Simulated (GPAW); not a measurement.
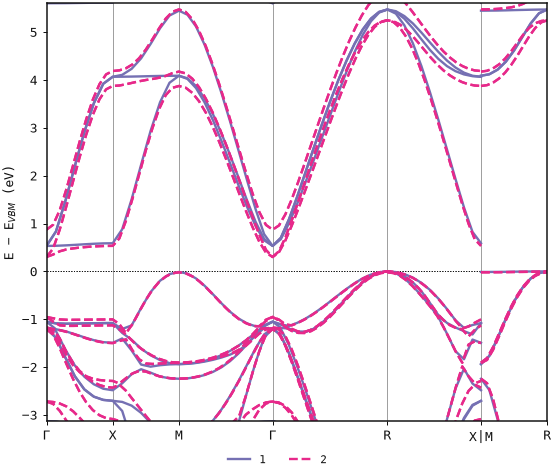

Band structures of WO3, space group Pm-3m, 4 atoms in the cell (cubic a = 3.806 Å), by two methods on the same cell. Each is counted from its own valence-band top.

**Which curve is which? The methods: PBEsol+SOC, PBEsol.**

1 is PBEsol; 2 is PBEsol+SOC. PBEsol gives a gap of 0.53 eV along the path and PBEsol+SOC gives a gap of 0.30 eV along the path. Spin-orbit coupling splits levels that are degenerate without it.

Settings. PBEsol: PAW data sets generated in the run's folder for this functional, no spin polarisation, no spin-orbit coupling, 7×7×7 k mesh, 800 eV cutoff, Fermi-Dirac smearing of 0.05 eV (GPAW 26.7.0). PBEsol+SOC: PAW data sets generated in the run's folder for this functional, spin-orbit coupling, no magnetisation, 7×7×7 k mesh, 800 eV cutoff, Fermi-Dirac smearing of 0.05 eV (GPAW 26.7.0).

LDA, GGA and most meta-GGA functionals understate gaps. The usual form of WO3 is monoclinic. PBEsol+SOC: spin-orbit coupling was added after a scalar SCF, so levels and gaps hold it while energy, forces, pressure and moments don't. PBEsol+SOC: this program's spin-orbit splittings come out too wide for heavy elements.

Of two timed runs behind this (PBEsol band structure; inputs of 4 atoms), the shorter took 62 s of wall time and the longer 96 s, on one thread of Arm Neoverse V1 or Arm Neoverse V2. The hosts were shared, so the times are rough.
